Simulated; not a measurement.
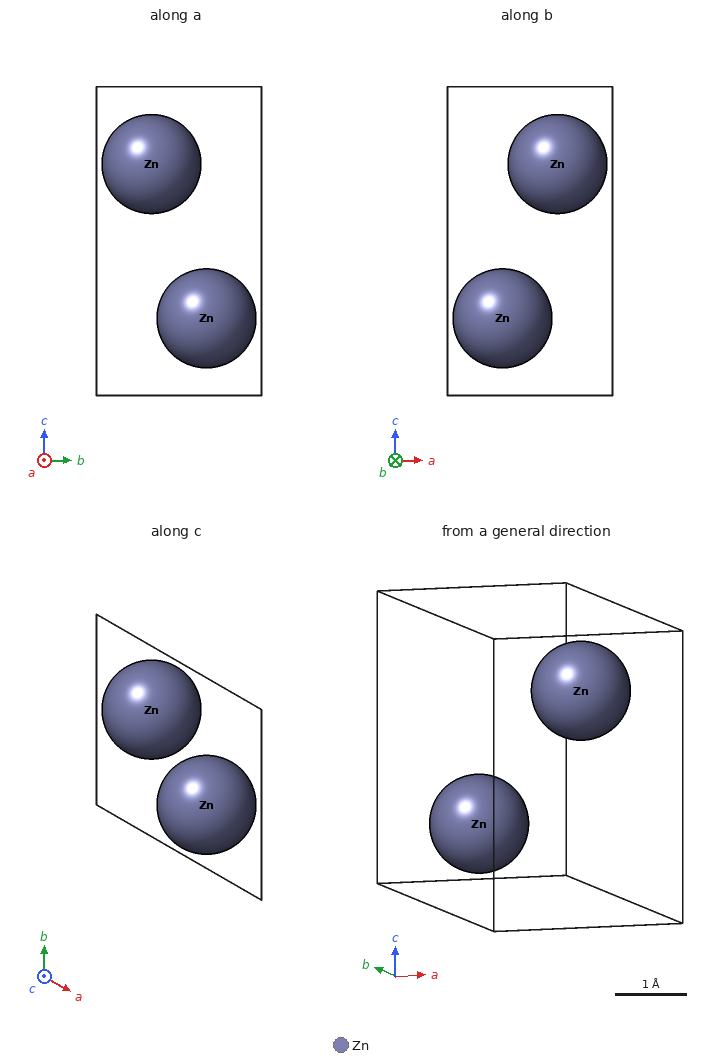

Structure drawing (spheres-only), viewed along the a axis, along the b axis, along the c axis and from a general direction. Atoms at the boundary of the conventional unit cell (the box) are drawn once for each face, edge or corner they touch.

Cell: a = 2.72 Å, b = 2.72 Å, c = 4.40 Å, α = 90.00°, β = 90.00°, γ = 120.00°.

Q: Give the number of atoms in the outlined cell.

A: 2 (zinc), counting shared atoms by their share.

Q: Determine the space group.

A: P6_3/mmc (No. 194), with Zn on 2c.

Q: What structure family is shown?

A: Hexagonal close-packed (Mg type).

The cell started as a structure listed in the Materials Project, with elements exchanged, so it need not be a known form of the compound. The geometry comes from a coarse first relaxation with DFT r2SCAN, scalar-relativistic, plane waves, PAW.

Timing: the r2SCAN cell relaxation behind this (2 atoms in its input) took 25 s of wall time on one thread of AMD EPYC 7R43 (Zen 3), with a peak memory of 0.44 GiB. The host was shared, and the program was a development build.
